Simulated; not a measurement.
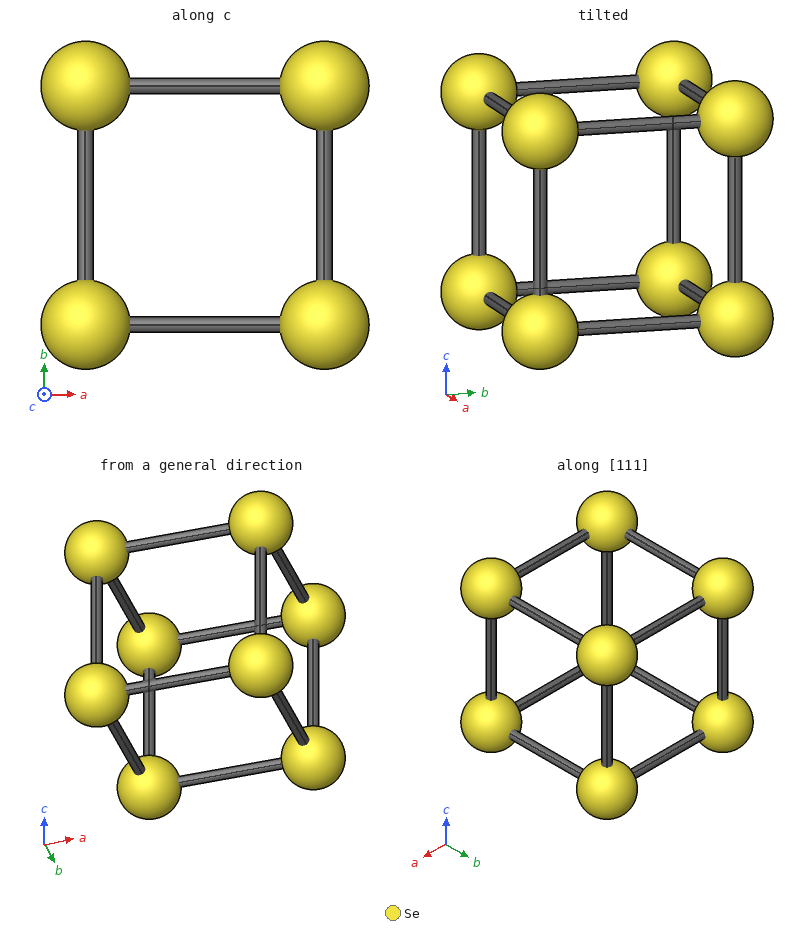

Ball-and-stick representation of a periodic structure, projected along the c axis, slightly off an axis, from a general direction and along [111]. The frame is the conventional unit cell; atoms at its boundary are shown with their periodic copies.

> Determine the atoms per cell.

1 (selenium), counting shared atoms by their share.

> What kind of lattice is this?

Primitive cubic.

> Identify the space group.

Pm-3m (No. 221), with Se on 1a.

> Identify the structure type.

Simple cubic (α-Po type).

> Is the bonded network molecular, chain-like, layered or three-dimensional?

The bonds build a three-dimensional framework.

Its origin is a structure listed in the Materials Project. The cell was then strained or its atoms displaced on purpose. It was run through an electronic-structure code as a DFT input.

Timing: the PBE single point behind this needed 4.8 s on one thread (processor not recorded). Command: `dft run input.yaml --threads 1 --pin off --max-ram 1331MiB --backend cpu --events-out ev --progress --plain --runs-dir out`. The program was a development build.
